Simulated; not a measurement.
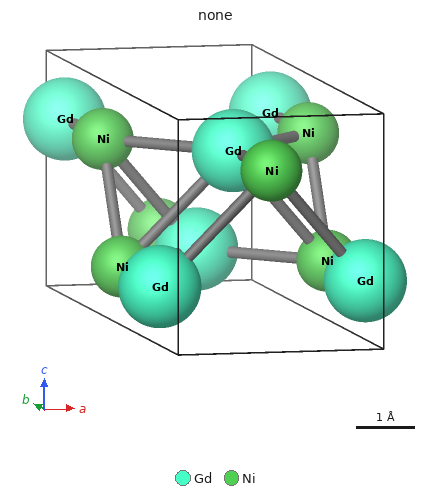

A crystal of GdNi (set up in Cmcm), relaxed (cell and atoms) with several dispersion corrections. The picture shows the result with none. A ball-and-stick model of the conventional cell (2 times the calculation's cell), seen slightly off an axis. Lengths and directions refer to the drawn axes.

Computed with an electronic-structure code: PBEsol, built-in PAW. Settings: plane-wave cutoff 420 eV; k-point mesh 8 × 8 × 6; occupations fermi-dirac; smearing width 0.05 eV; collinear spin; cell and atoms relaxed; force threshold 0.01 eV/Å.

```
dispersion correction  volume (Å³/atom)  a (Å)   b (Å)  c (Å)
                 none            19.495  3.701  10.136  4.157
               D3(BJ)            18.477  3.608   9.912  4.133
                   D4                 ?      ?       ?      ?
           D3(BJ)-ATM            18.643  3.624   9.944  4.139
```

Question: Estimate the missing row from the others, and compare with the calculation.

Answer: With D4 the volume falls between D3(BJ)-ATM (18.643) and none (19.495). The calculation gives 19.079 Å³/atom (a = 3.663 Å, b = 10.032 Å, c = 4.154 Å). In order of volume: D3(BJ) < D3(BJ)-ATM < D4 < none; the spread is 5.5 %.

Whether another phase lies lower wasn't checked.

Limits of the set-up: only the magnetic order of this start and cell was tried (total moment 14.4 μB per cell).

Run times: 4 timed runs behind this (inputs of 4 atoms) took 6.5 to 7 min of wall time each, on 2 threads of Arm Neoverse N1. Among them: PBEsol+D3(BJ) cell relaxation, 6.5 min; PBEsol+D4 cell relaxation, 7 min; PBEsol cell relaxation, 7 min. This isn't a like-for-like benchmark. The hosts were shared, so the times are rough. The program was a development build.
